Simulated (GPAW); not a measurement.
System: MgS, space group F-43m (No. 216).

Structure:
```yaml
crystal:
  lattice:
    - [0.00000, 2.94740, 2.94740]
    - [2.94740, 0.00000, 2.94740]
    - [2.94740, 2.94740, 0.00000]
  atoms:
    - { symbol: S, position: [0.25000, 0.25000, 0.25000] }
    - { symbol: Mg, position: [0.00000, 0.00000, 0.00000] }
```

Calculation (GPAW 26.7.0): PAW DFT in plane waves, on a grid or in atomic orbitals, no spin polarisation; elastic constants in Voigt order on the axes of the given cell. Level: TASK.

| setting | value |
| --- | --- |
| k mesh | 6×6×6 |
| occupations | Fermi–Dirac |
| smearing width | 0.05 eV |
| potentials | GPAW PAW data sets (gpaw data 1.2.1), newer versions |
| wave cutoff | 800 eV |
| read at | relaxed cell |
| program settings | basis pw, grid held yes |

The cell shown is the relaxed one, at which the result was read.

What does the calculation give for the Young's modulus as a function of direction in the xy, xz and yz planes?

Over all directions E runs from 35 to 80 GPa, a ratio of 2.3. E is 35 GPa along x, y and z alike, and 80 GPa along the body diagonal x + y + z. The Hill averages are K = 48 GPa and G = 22 GPa; K/G = 2.13.

Stiffness matrix C (GPa), Voigt order:
|  | xx | yy | zz | yz | xz | xy |
| --- | --- | --- | --- | --- | --- | --- |
| xx | 64.4 | 39.3 | 39.3 | 0.0 | 0.0 | 0.0 |
| yy | 39.3 | 64.4 | 39.3 | 0.0 | 0.0 | 0.0 |
| zz | 39.3 | 39.3 | 64.4 | 0.0 | 0.0 | 0.0 |
| yz | 0.0 | 0.0 | 0.0 | 32.9 | 0.0 | 0.0 |
| xz | 0.0 | 0.0 | 0.0 | 0.0 | 32.9 | 0.0 |
| xy | 0.0 | 0.0 | 0.0 | 0.0 | 0.0 | 32.9 |

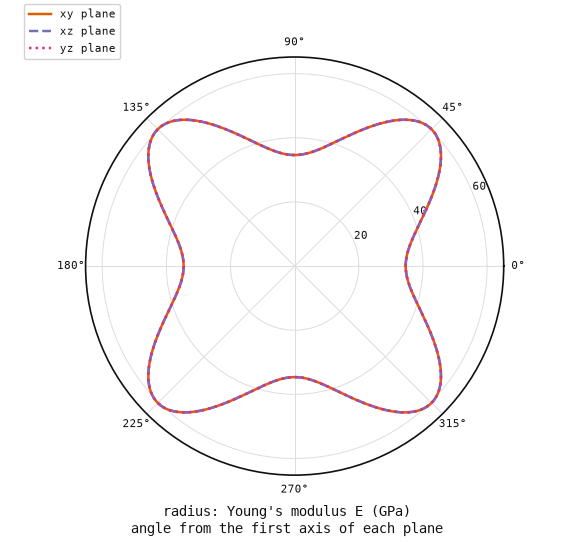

Run time: the TASK elastic-constant run behind this (2 atoms in its input) took 16 min of wall time on one thread of AMD EPYC 7B13 (Zen 3). The host was shared, so the time is rough.
